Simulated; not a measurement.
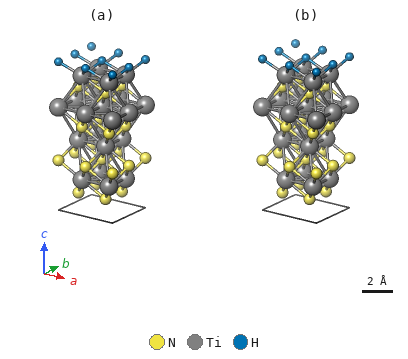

The structure of a slab of composition Ti$_{4}$HN$_{4}$ (cut from the Fm-3m phase) before (left) and after (right) a constrained relaxation, at one scale.

Style: ball-and-stick. Shown: the 2 × 2 repeat of the cell, outlined in the plane, without the vacuum, slightly off an axis.

Case: H put at a hollow Ti-Ti-Ti site. The slab is the (1 1 1) face of TiN with H on it. 4 atoms are held fixed.

These are results of DFT PBEsol, scalar-relativistic, plane waves, PAW, not measurements.

The input:
```yaml
crystal:
  lattice:
    - [2.9726300472, 0.0, 0.0]
    - [-1.4863150236, 2.5743731369, 0.0]
    - [0.0, 0.0, 27.4949979446]
  atoms:
    - { symbol: "N", position: [0.3333333333, 0.6666666667, 0.3091471408] }
    - { symbol: Ti, position: [0.6666666667, 0.3333333333, 0.3532850285] }
    - { symbol: "N", position: [0.0, 0.0, 0.3974229164] }
    - { symbol: Ti, position: [0.3333333333, 0.6666666667, 0.4415608042] }
    - { symbol: "N", position: [0.6666666667, 0.3333333333, 0.4854147359] }
    - { symbol: Ti, position: [0.0, 0.0, 0.5302006077] }
    - { symbol: "N", position: [0.3333333333, 0.6666666667, 0.5753533913] }
    - { symbol: Ti, position: [0.6666666667, 0.3333333333, 0.6138598945] }
    - { symbol: H, position: [0.0, 0.0, 0.6444109061] }
basis:
  ecutwfc: 420
kpoints:
  mp_grid: { grid: [12, 12, 1] }
hamiltonian:
  xc: pbesol
scf:
  occupations: { method: gaussian, width: 0.1 }
output:
  forces: true
  eigenvalues: true
  write_density: true
  write_potential: true
  elf: true
  volumetric_format: npy
relax:
  adjacent_minimum: "off"
  f_tol: 0.03
  max_steps: 70
  constraints: [{ sites: [0, 1, 2, 3] }]
efield:
  axis: 3
  dipole_correction: true
  ramp_width: 0.04
```

Command:
```bash
dft run input.yaml --threads 2 --pin off --max-ram 5120MiB --backend cpu --events-out ev --progress --plain --runs-dir out
```

Question: Describe what moved and what it gained.

Answer: The largest move is that of H9, 0.19 Å along the normal (+c). Largest moves by element: H 0.19 Å, Ti 0.05 Å, N 0.02 Å. The lattice vectors keep their values. Among the contacts that change: Ti8–H9 1.911 → 1.979 Å, N7–Ti8 2.017 → 2.048 Å, Ti6–Ti8 2.870 → 2.890 Å, Ti6–N7 2.118 → 2.099 Å. Bond angles that change, for instance: Ti8–H9–Ti8 102.1° → 97.3°, Ti6–N7–Ti8 175.8° → 177.9°. The energy falls by 74.8 meV per cell of the calculation in 3 accepted moves (4 points after the start). Largest force component left free by the constraints: 0.88 eV/Å at the start, 0.03 eV/Å at the end. 1 step only repeated the SCF at the same geometry.

Limits of the set-up: the cell has an odd number of electrons but was run without spin polarisation; the periodic images lie only 3.0 Å apart, so the values are limited by the cell's size.

Cost: the PBEsol relaxation behind this (9 atoms in its input) took 39 s of wall time on 2 threads of Intel Xeon Platinum 8488C (Sapphire Rapids), with a peak memory of 0.57 GiB. The host was shared, so the time is rough. The program was a development build.
